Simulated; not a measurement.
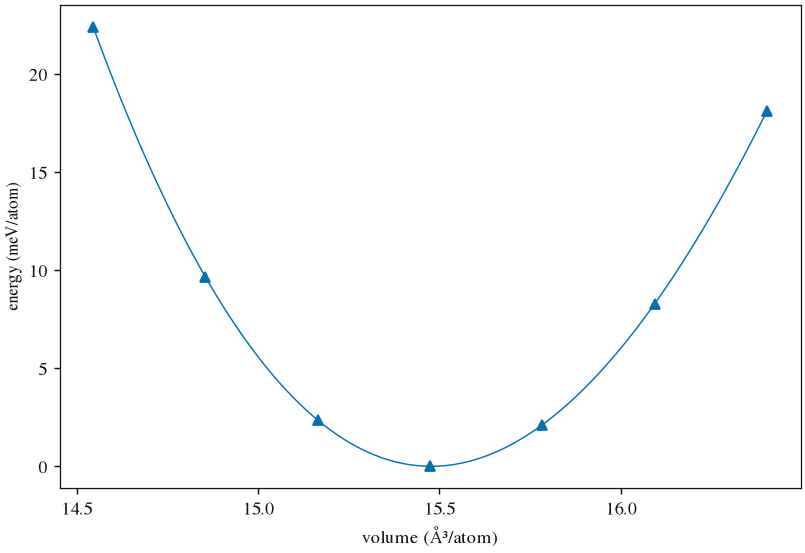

The plot gives the computed energy against volume for TiAl₃, space group Pm-3m (No. 221).

The given structure:
```
Ti Al
1.0
     3.95567    0.00000    0.00000
     0.00000    3.95567    0.00000
     0.00000    0.00000    3.95567
Ti Al
1 3
Direct
  0.00000 0.00000 0.00000
  0.00000 0.50000 0.50000
  0.50000 0.00000 0.50000
  0.50000 0.50000 0.00000
```

Method: plane-wave DFT, no spin polarisation; energies at scaled volumes of the given cell, shape and fractions fixed, counted from the fit's minimum, third-order Birch-Murnaghan fit. Level: r2SCAN.

```csv
setting,value
k mesh,7×7×7
occupations,Fermi–Dirac
smearing width,0.05 eV
potentials,built-in PAW
wave cutoff,500 eV
density cutoff,2000 eV
```

This calculation gives: equilibrium volume 15.48 Å³/atom and bulk modulus 116 GPa.

Now the level changes from r2SCAN to LDA. The second calculation uses wave cutoff 420.0 eV. What happens?

The equilibrium volume falls from 15.48 to 14.96 Å³/atom (−3.4 %) and the bulk modulus hardly changes (116 and 117 GPa).

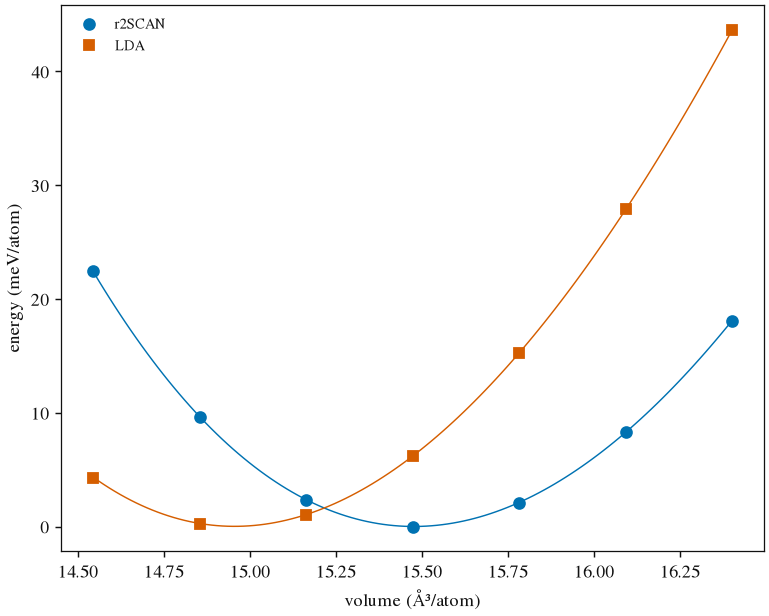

The two results together.

V0 and the bulk modulus come from third-order Birch–Murnaghan fits.

Wall-clock times with 4 atoms in the input: LDA single point (7 runs), 1.5 to 2.1 s each; r2SCAN single point (7 runs), 3.7 to 4.8 s each; LDA equation of state, 13 s; r2SCAN equation of state, 29 s. They ran on 2 threads of Intel Xeon at 2.5 GHz (Skylake/Cascade Lake). The times give a sense of scale, and aren't a controlled comparison. The hosts were shared, and the program was a development build.
